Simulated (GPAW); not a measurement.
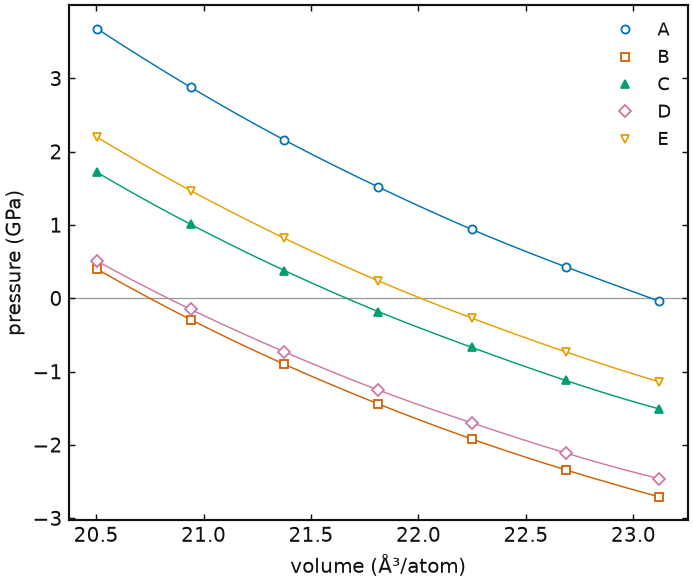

The picture above shows the pressure against volume, with one curve for each functional, for NaCl (space group Fm-3m). The labels are replaced by letters. In alphabetical order the cases are: LDA; PBE; PBEsol; PBEsol + D3(BJ); PBEsol + D4.

Calculation (GPAW 26.7.0): PAW DFT in plane waves, on a grid or in atomic orbitals, no spin polarisation; energies at scaled volumes of the given cell, shape and fractions fixed, counted from the fit's minimum, third-order Birch-Murnaghan fit. All runs: no spin polarisation.

- occupations: Fermi–Dirac
- smearing width: 0.05 eV
- wave cutoff: 800 eV

Which letter stands for which functional?

Answer. A: PBE; B: LDA; C: PBEsol + D4; D: PBEsol + D3(BJ); E: PBEsol.

Keep in mind: the fit and the printed pressures don't fully agree, or the minimum lies near the end of the range (PBE).

Cost: 5 timed runs behind this (inputs of 2 atoms) took 51 s to 1.7 min of wall time each (median 73 s), on one thread of Arm Neoverse V2. Among them: LDA equation of state, 51 s; PBE equation of state, 1.7 min. Each time covers all that its run computed. The hosts were shared with other jobs.
